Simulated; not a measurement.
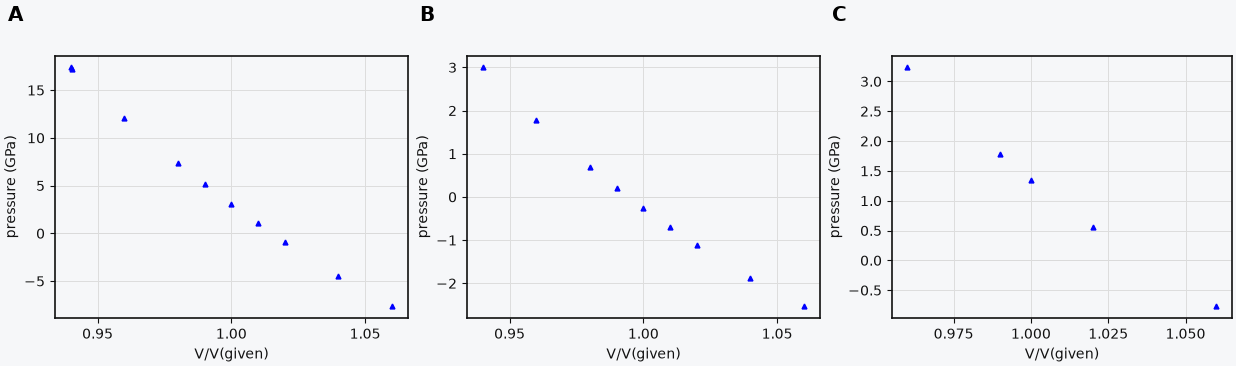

Each panel shows the pressure against V/V(given) for one of these solids: CdTe, Cmcm (No. 63), 28.9 Å³/atom; CuI, Cmcm (No. 63), 29.8 Å³/atom; Ta, Im-3m (No. 229), 18.0 Å³/atom.

How it was computed, with an electronic-structure code: periodic Kohn-Sham DFT of a crystal at fixed atoms, scaled to the stated factor times the given cell; pressure positive in compression, energy less spherical unpolarised free atoms. Level: PBE.

**Which panel belongs to which solid?**

A is Ta (pressure from −7.7 GPa to 17.4 GPa); B is CdTe (pressure from −2.535 GPa to 2.998 GPa); C is CuI (pressure from −0.771 GPa to 3.233 GPa).

For CdTe, limits of the calculation: field gradient without spin-orbit coupling on heavy atoms; no gap: field gradients move with the k mesh; no spin-orbit coupling on heavy atoms; the atomic fractions, and in a volume scan the shape, are frozen while scaling, which makes layered, chain and framework solids too stiff.

For CuI, limits of the calculation: field gradient without spin-orbit coupling on heavy atoms; no spin-orbit coupling on heavy atoms; the atomic fractions, and in a volume scan the shape, are frozen while scaling, which makes layered, chain and framework solids too stiff.

For Ta, limits of the calculation: no spin-orbit coupling on heavy atoms.

Time and hardware: 24 timed runs behind this needed 11 to 71 s of wall time each (median 14 s), on one thread of various Arm Neoverse and Intel Xeon processors. Launch command of the longest: `dft run input.yaml --threads 1 --pin off --max-ram 4096MiB --backend cpu --events-out ev --progress --plain --runs-dir out`. The hosts were shared with other jobs. The program was a development build.
